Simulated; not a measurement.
```yaml
crystal:
  lattice:
    - [2.20000, -2.20000, 0.00000]
    - [2.20000, 2.20000, 0.00000]
    - [0.00000, 0.00000, 4.44400]
  atoms:
    - { symbol: Nb, position: [0.00000, 0.00000, 0.00000] }
    - { symbol: Nb, position: [0.50000, 0.50000, 0.50000] }
    - { symbol: C, position: [0.50000, 0.50000, 0.00000] }
    - { symbol: C, position: [0.00000, 0.00000, 0.50000] }
```

Space group I4/mmm; changed on purpose from its base cell (zz strain of +1 %, PAW files); computed pressure about 8 GPa in this cell; computed without spin polarisation.

Computed with an electronic-structure code, DFT, PBEsol, PAW with the program's default frozen-core files, scalar-relativistic.

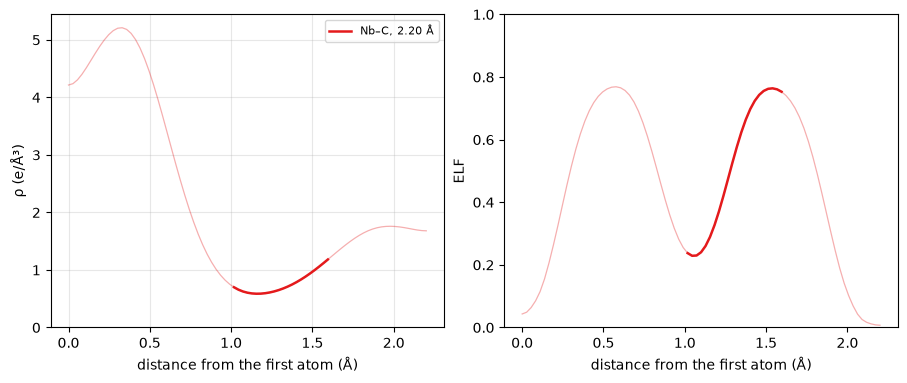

NbC. Valence pseudo-density and ELF along straight lines between neighbouring atoms. Thin, pale parts lie inside the atomic spheres.

Core electrons are frozen (PAW), and the valence fields are smoothed inside the atomic spheres.

What can be read from the curves?

Answer. Nb–C (2.20 Å): ρ is about 0.6 e/Å³ halfway; the ELF peaks at about 0.75 in the valence shell of C, 0.7 Å from its nucleus, and is about 0.25 at the midpoint.

Timing: the run behind this (2 atoms in its input) needed 8 s of wall time on one thread of Intel Xeon Platinum 8488C (Sapphire Rapids), with a peak memory of 0.45 GiB. Command: `dft run input.yaml --threads 1 --pin off --max-ram 3072MiB --backend cpu --events-out ev --progress --plain --runs-dir out`. The host was shared with other jobs. The program was a development build.
